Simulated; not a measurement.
## HBr: 5 runs along one coordinate

System: HBr (Cm, 4 atoms in the cell).
Method: DFT r2SCAN, scalar-relativistic, plane waves, PAW, no spin polarisation.

The 5 runs differ only in the geometry, by a shift of atoms along one path in a fixed cell. The shift s is measured from run 3: Br3 moves along the Cartesian direction (0.00, 0.00, −1.00). The structure derives from an entry of the Crystallography Open Database.

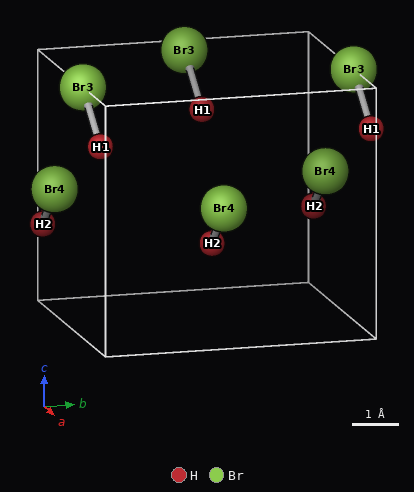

Figure 1. The structure of run 3 (ball-and-stick view of the cell 2 times as large as that of the calculation, set on its symmetry axes, seen slightly off an axis; atoms are numbered from 1 in the order of the input). An atom can appear more than once, as a periodic image.

## Input of run 3
```yaml
crystal:
  lattice:
    - [3.06, -2.72, 0.0]
    - [3.06, 2.72, 0.0]
    - [0.0, 0.0, 5.614]
  atoms:
    - { symbol: H, position: [0.925, 0.075, 0.821] }
    - { symbol: H, position: [0.075, 0.925, 0.321] }
    - { symbol: Br, position: [0.6672794118, 0.3327205882, 0.0] }
    - { symbol: Br, position: [0.25, 0.75, 0.5] }
basis:
  ecutwfc: 500
kpoints:
  mp_grid: { grid: [6, 6, 4] }
hamiltonian:
  xc: r2scan
scf:
  occupations: { method: gaussian, width: 0.05 }
output:
  forces: true
  stress: true
  eigenvalues: true
```

Command:
```bash
dft run input.yaml --threads 1 --pin off --max-ram 2560MiB --backend cpu --events-out ev --progress --plain --runs-dir out
```

Run 4 differs from it as follows:
```diff
-    - { symbol: Br, position: [0.6672794118, 0.3327205882, 0.0] }
+    - { symbol: Br, position: [0.6672794118, 0.3327205882, -0.0400783755] }
```

## Results, with one run withheld

| run | shift s of Br3 (Å) | free energy per atom, from the lowest run given (meV) | pressure (GPa) | gap on the mesh (eV) | force along the path (eV/Å) |
| --- | --- | --- | --- | --- | --- |
| 1 | −0.4500 | 358.79 | −3.01 | 2.18 | 2.550 |
| 2 | −0.2250 | 221.26 | −2.95 | 2.93 | 2.299 |
| 3 | 0.0000 | 105.52 | −2.33 | 3.71 | 1.766 |
| 4 | 0.2250 | ? | ? | ? | ? |
| 5 | 0.4500 | 0.00 | 0.50 | 4.68 | 0.039 |

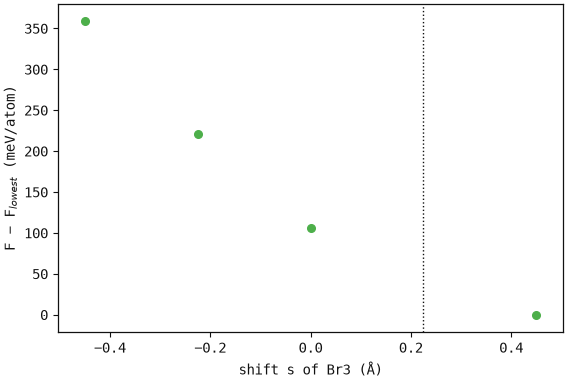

Figure 2. Free energy per atom of the runs given; the dotted line marks run 4.

Fit the runs given and predict run 4.

A quadratic polynomial in the coordinate, fitted to the 4 runs given, misses them by at most 4.41 meV per atom. With x = s + 0.0563, it reads F = 132.52 − 440.65 x + 351.21 x² (meV per atom). At run 4 it gives 36.36 meV per atom, and the run itself gives 27.88. The slope of the fit gives a force −dF/ds of 0.972 eV/Å along the path (summed over the atoms that move), and the printed forces give 0.957 eV/Å. The fit has no minimum inside this range. The fit misses that run by 8.48 meV per atom. The gap on the mesh goes, without turning, from 2.18 eV in run 1 to 4.68 eV in run 5; run 4 has 4.38 eV. These are gaps of this functional on this mesh, which can miss the band edges; they aren't the measured gap.

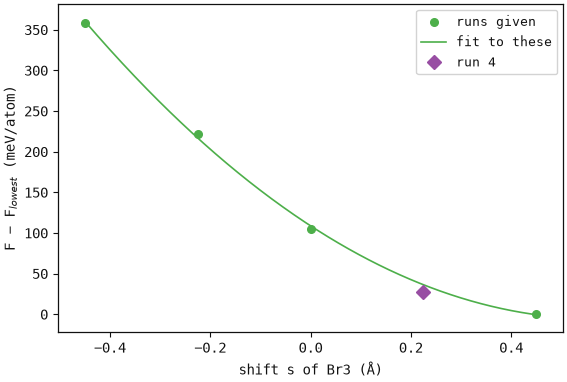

Figure 3. The fit and the withheld run.

## Output, shortened to warnings, some set-up lines, iterations and results (run 4)
```
Basis set: ecut = 500 eV, 2391 PW (Γ), exchange–correlation on 120×120×180 points (64 copies of the dense FFT grid, shifted against one another)
Symmetry: 2 space group operations
k-points: 47 of 144 (time reversal used)
Initial density: superposition of atomic densities (neutral atoms: chi_scale 0, normalization atom), corrected by the library's trained network
[...]
SCF iter   1: F=—  HF=-5618.372473 eV  |F-HF|=—  |Δ(HF+E_count)|=         —  Δρ=2.70e-3  dr2=7.20e-3  dr2_τ=2.45e-2  ethr=1.77e-3  ⟨swp⟩=6.3  Hψ=4152  notcnv=0
SCF iter   2: F=—  HF=-5618.350762 eV  |F-HF|=—  |Δ(HF+E_count)|=   2.17e-2  Δρ=9.84e-4  dr2=5.56e-4  dr2_τ=7.63e-5  ethr=4.50e-5  ⟨swp⟩=2.0  Hψ=1472  notcnv=0
SCF iter   3: F=—  HF=-5618.350916 eV  |F-HF|=—  |Δ(HF+E_count)|=   1.54e-4  Δρ=4.53e-4  dr2=7.65e-5  dr2_τ=9.78e-6  ethr=3.47e-6  ⟨swp⟩=2.5  Hψ=974  notcnv=0
SCF iter   4: F=—  HF=-5618.351003 eV  |F-HF|=—  |Δ(HF+E_count)|=   8.68e-5  Δρ=9.00e-5  dr2=3.01e-6  dr2_τ=4.16e-7  ethr=4.78e-7  ⟨swp⟩=3.0  Hψ=1003  notcnv=0
SCF iter   5: F=—  HF=-5618.351008 eV  |F-HF|=—  |Δ(HF+E_count)|=   4.73e-6  Δρ=1.70e-5  dr2=2.81e-7  dr2_τ=2.99e-8  ethr=1.88e-8  ⟨swp⟩=2.0  Hψ=924  notcnv=0
SCF iter   6: F=-5618.351008 eV  HF=-5618.351008 eV  |F-HF|=1.17e-8  |Δ(HF+E_count)|=   4.78e-8  Δρ=4.25e-6  dr2=1.06e-8  dr2_τ=1.08e-9  ethr=6.25e-10  ⟨swp⟩=6.6  Hψ=3132  …
SCF 1 converged in 6 iterations: F = -5618.351008 eV  dr2 = 1.06e-8
SCF converged after 6 iterations
Free energy (F): -5618.351008 eV
Harris-Foulkes:  -5618.351008 eV  (|F-HF|=1.17e-8)
Internal energy: -5618.351008 eV  (E = F + TS)
E sigma→0 (E₀):  -5618.351008 eV
Fermi energy:    1.273199 eV
--- Per-component energies (eV) ---
  E_band       = -95.809874
  E_kinetic    = 289.350411
  E_local      = -555.124898  (includes V_loc(G=0)·N_el)
  E_nonlocal   = 143.008330
  E_hartree    = 143.661096
  E_xc         = -516.429697
  E_vxc        = -250.809070  (∫ρ·V_xc dr)
  E_paw        = -4541.615437  (= ΣΔE_a)
  E_vpaw       = -22.807000  (= ΣTr[D̂ρ^β])
  E_aug_tail   = -0.000727  (compensation charges beyond the density's cutoff)
  E_vtau       = 13.250610  (kinetic-family band-sum trace: ∫τ·v_τ [+ j·A + Jᵃ·Aᵃ] dr)
  E_ewald      = -580.883699
  E_core_change = -0.316387  (= ΣΔE_core)
  E_smearing   = -0.000000  (= −TS)
  E_closure    = -0.000000  (closes the sum)
  Σ components = -5618.351008   (vs F -5618.351008, Δ=0.00e0)
--- Forces (eV/Å), atoms counted from 1 ---
  atom   1  H      0.00000000     2.10234852     0.96477858
  atom   2  H      0.00000000     0.92666879    -0.87592888
  atom   3  Br     0.00000000    -2.34143159    -0.95688029
  atom   4  Br     0.00000000    -0.68761291     0.86801660
  max |Σ_I F_I| component: 2.72e-5 eV/Å
--- Stress (GPa, compression-positive) ---
        0.223211       0.000000       0.000000
        0.000000      -3.798527      -4.734700
        0.000000      -4.734696       0.151453
  P = ⅓ Tr σ = -1.1413 GPa (-11.413 kbar)
```

Time and hardware: 5 timed runs behind this (r2SCAN single point; inputs of 4 atoms) took 15 to 16 s of wall time each (median 15 s), on one thread of Arm Neoverse V1. The hosts were shared, and the program was a development build.
